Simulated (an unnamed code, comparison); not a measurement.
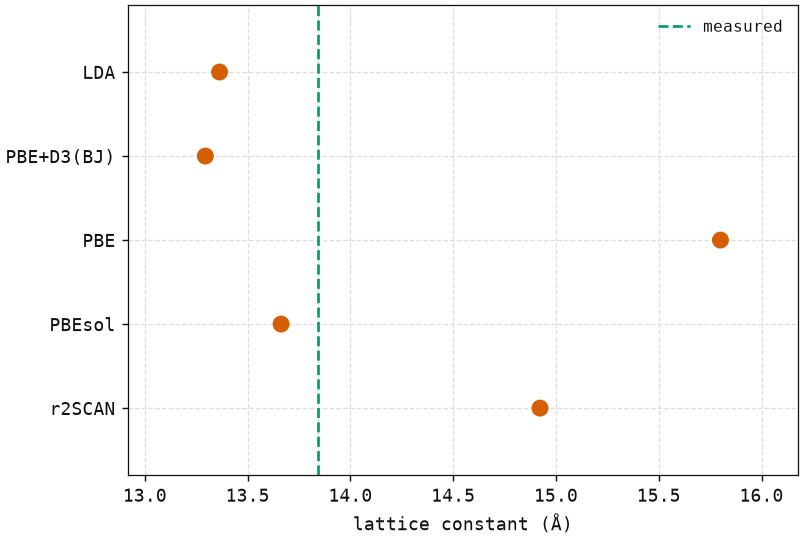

The figure shows the lattice constant c (P2_1/m, standard setting) by several levels of theory beside the measured value for MoTe₂ (1T' monoclinic), space group P2_1/m (No. 11).

Method: density functional and related methods for the ideal system with static nuclei, beside a published experiment (unnamed code).

The measurement: X-ray diffraction; CVT-grown platelets quenched in ice-water.

Settings: LDA: 420 eV, k mesh 6×10×4, own relaxed cell; PBE+D3(BJ): 420 eV, k mesh 6×10×4, own relaxed cell; PBE: 420 eV, k mesh 6×10×4, own relaxed cell; PBEsol: 420 eV, k mesh 6×10×4, own relaxed cell; r2SCAN: 500 eV, k mesh 6×10×4, own relaxed cell.

### What is the measured value?

The measured value is 13.844 ± 0.003 Å.

### Which level comes nearest, and how far is each from the measurement?

Nearest: PBEsol. From nearest to farthest: PBEsol 13.66 (−1.3 %); LDA 13.36 (−3.5 %); PBE+D3(BJ) 13.29 (−4.0 %); r2SCAN 14.92 (+7.8 %); PBE 15.80 (+14 %) (values in Å).

Caveats: about the measurement and the calculation: same two-layer stacking repeat in the same setting; thermal expansion aside, identical quantity.

Notes kept with the whole set of runs made for this paper; some concern runs or levels that aren't shown here:
- Cells, moduli and phonons were computed without spin-orbit coupling.
- The levels differ in their occupations: smearing of 0.1 eV for LDA, PBE, PBEsol, r2SCAN; smearing of 0.15 eV for PBE+D3(BJ).

The computed values:

| source | lattice constant (Å) |
| --- | --- |
| LDA | 13.36 |
| PBE+D3(BJ) | 13.29 |
| PBE | 15.80 |
| PBEsol | 13.66 |
| r2SCAN | 14.92 |
| measured | 13.84 |

Wall times with 12 atoms in the input, where recorded: r2SCAN single point, 12 s; LDA cell relaxation, 1.7 min; PBEsol cell relaxation, 2 min; PBE+D3(BJ) cell relaxation, 3.3 min; r2SCAN cell relaxation (2 runs), 1.8 to 9.5 min each; PBE cell relaxation, 6.7 min. They ran on 8 threads of various AMD EPYC, Arm Neoverse and Intel Xeon processors. The times give a sense of scale, and aren't a controlled comparison. The hosts were shared with other jobs. The unnamed code was a development build.
